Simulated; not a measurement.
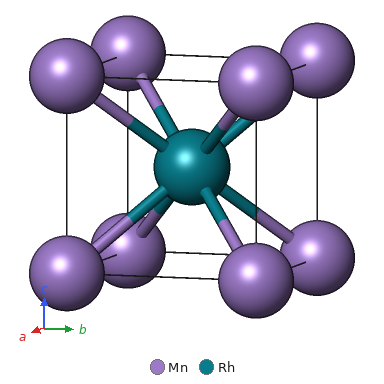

System: MnRh, space group Pm-3m (No. 221). The picture shows the cell.

Starting cell:
```yaml
crystal:
  lattice:
    - [3.04400, 0.00000, 0.00000]
    - [0.00000, 3.04400, 0.00000]
    - [0.00000, 0.00000, 3.04400]
  atoms:
    - { symbol: Mn, position: [0.00000, 0.00000, 0.00000] }
    - { symbol: Rh, position: [0.50000, 0.50000, 0.50000] }
```

Method: plane-wave density functional theory, PAW datasets, Gaussian smearing 0.05 eV: exchange couplings of a collinear magnet by the force theorem, energy is minus the sum of J e_i.e_j over ordered pairs of unit vectors (each pair twice, positive J parallel). Level: LDA, collinear spin. The state reached is ferromagnetic.

PAW set soft_2; wave cutoff 420 eV; k mesh 10×10×10.

Describe the result: the exchange couplings J of atom 1 (Mn) to its nearest 10 shells of magnetic neighbours. The cases: 3.04 Å; 4.30 Å; 5.27 Å; 6.09 Å; 6.81 Å; 7.46 Å; 8.61 Å; 9.13 Å 1; 9.13 Å 2; 9.63 Å.

The nearest shell has J = −6.89 meV, which favours antiparallel moments. The least value, −6.9 meV, is that of 3.04 Å, and the largest, 8.5 meV, that of 5.27 Å. The partner atom is 1 in every case.

| neighbour shell | exchange coupling J (meV) | number of such neighbours | partner atom |
| --- | --- | --- | --- |
| 3.04 Å | −6.9 | 6 | 1 |
| 4.30 Å | −0.3 | 12 | 1 |
| 5.27 Å | 8.5 | 8 | 1 |
| 6.09 Å | −0.7 | 6 | 1 |
| 6.81 Å | 0.0 | 24 | 1 |
| 7.46 Å | −0.2 | 24 | 1 |
| 8.61 Å | 0.1 | 12 | 1 |
| 9.13 Å 1 | −0.3 | 6 | 1 |
| 9.13 Å 2 | 0.3 | 24 | 1 |
| 9.63 Å | 0.0 | 24 | 1 |

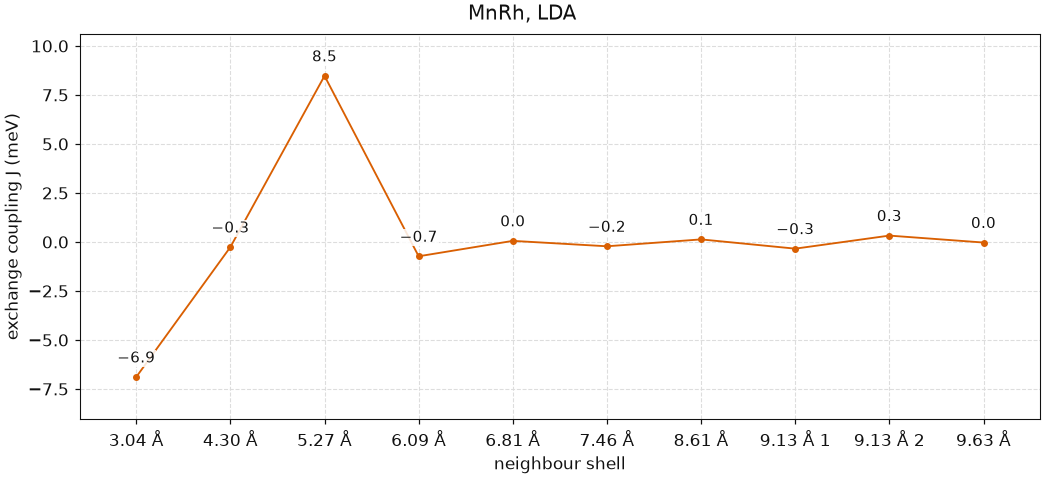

Note: a known weakness of the program can leave such a cell on a higher state; couplings not converged in the mesh.

Time and hardware: the LDA single point behind this (2 atoms in its input) took 18 s of wall time on 4 threads of Intel Xeon Platinum 8488C (Sapphire Rapids), with a peak memory of 0.85 GiB. Command: `dft run input.yaml --threads 4 --pin off --max-ram 9216MiB --backend cpu --events-out ev --progress --plain --runs-dir out`. The host was shared, and the program was a development build.
